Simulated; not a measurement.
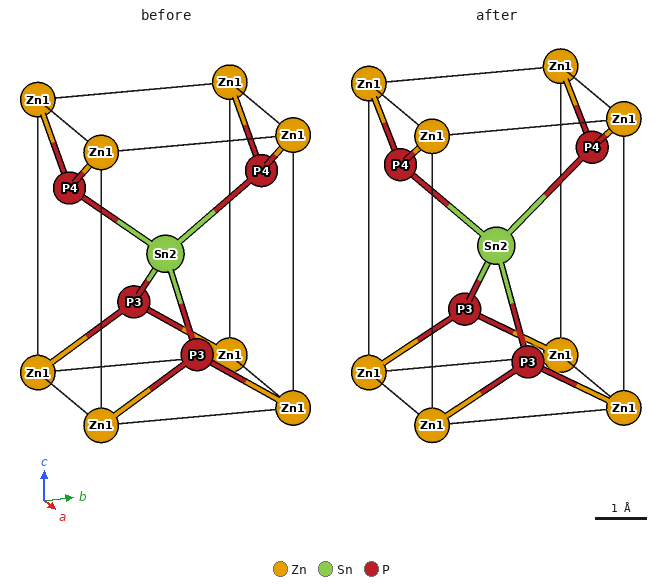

Left: a symmetric starting cell of ZnSnP2. Right: the same structure after one change, at the same scale. The picture is a ball-and-stick view of the cell of the calculation, seen slightly off an axis.

Computed with an electronic-structure code, DFT PBEsol, scalar-relativistic, plane waves, PAW. Set-up: plane-wave cutoff 420 eV; k-point mesh 10 × 10 × 6; occupations gaussian; smearing width 0.05 eV; no spin polarisation.

### What was changed?

The cell is strained by +5.9 % along c and −0.1 % across it (volume +5.6 %) and the P atoms are displaced by 0.22 Å relative to the cell: P3 0.22 Å along −c. No relaxation follows. The starting cell wasn't computed here and needn't be at equilibrium, so the pressure needn't be due to the change alone.

### And its effect?

The pressure is −3.8 GPa (not all of it need come from the change, since the unchanged cell can be under pressure at this level too). The principal stresses (compression positive) are −9.1 GPa along c and −1.1 GPa across it. The largest forces, 2.2 eV/Å, act on P3 and P4; on P3 it points along +c. The forces point straight back along the displacements (cosine −1.00). Among the bonded contacts that change: P–Sn 2.523 → 2.724 Å, P–Zn 2.374 → 2.295 Å. The space group stays P-4m2 (No. 115).

Time and hardware: the PBEsol single point behind this (4 atoms in its input) took 42 s of wall time on one thread (processor not recorded). The command was `dft run input.yaml --threads 1 --pin off --max-ram 1331MiB --backend cpu --events-out ev --progress --plain --runs-dir out`. The program was a development build.
